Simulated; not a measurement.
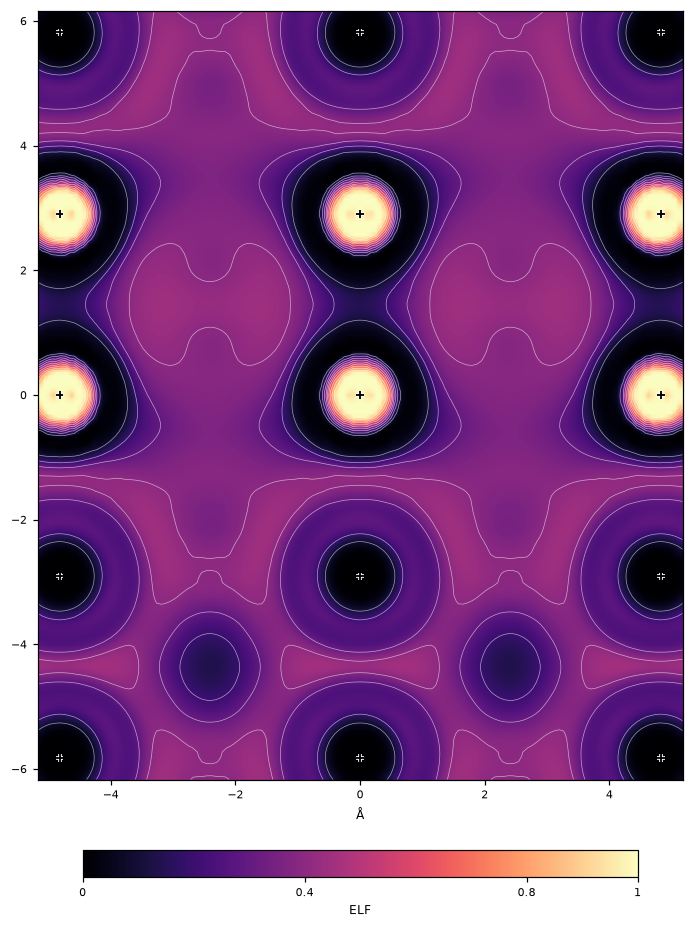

The electron localisation function on a plane through atoms (crosses mark nuclei in the plane).

Theory: DFT, PBEsol, PAW with the program's default frozen-core files, scalar-relativistic.

Candidates:
A. ScIn3, a = 6.28 Å, b = 6.28 Å, c = 7.80 Å, α = 90.00°, β = 90.00°, γ = 120.00°. Space group R-3m; changed on purpose from its base cell (equal xy, yz and zx shear strains of +1 %, PAW files).
B. MoSe2, a = 3.28 Å, b = 3.29 Å, c = 6.72 Å, α = 89.61°, β = 76.05°, γ = 60.43°. Space group P1; changed on purpose from its base cell (equal xy, yz and zx shear strains of +1 %, PAW files); not relaxed (largest force 0.8 eV/Å); computed pressure about 3 GPa in this cell; computed without spin polarisation.
C. LiIn, a = 4.82 Å, b = 4.82 Å, c = 11.64 Å, α = 90.00°, β = 90.00°, γ = 120.00°. Space group R-3m; changed on purpose from its base cell (equal xy, yz and zx shear strains of -1 %, PAW files).

### Which system is this?

Candidate C: LiIn on the (010) plane of the conventional cell, which holds Li and In. Li–Li (2.91 Å): the ELF is about 0.15 at the midpoint: no localised pair shows between them. In–In (2.91 Å): the ELF is about 0.45 at the midpoint.

Timing: 3 timed runs behind this (inputs of 3 to 4 atoms) needed 11 s to 5.6 min of wall time each, on one thread of Arm Neoverse V2. Launch command: `dft run input.yaml --threads 1 --pin off --max-ram 4096MiB --backend cpu --events-out ev --progress --plain --runs-dir out`. The hosts were shared, so the times are rough. The program was a development build.
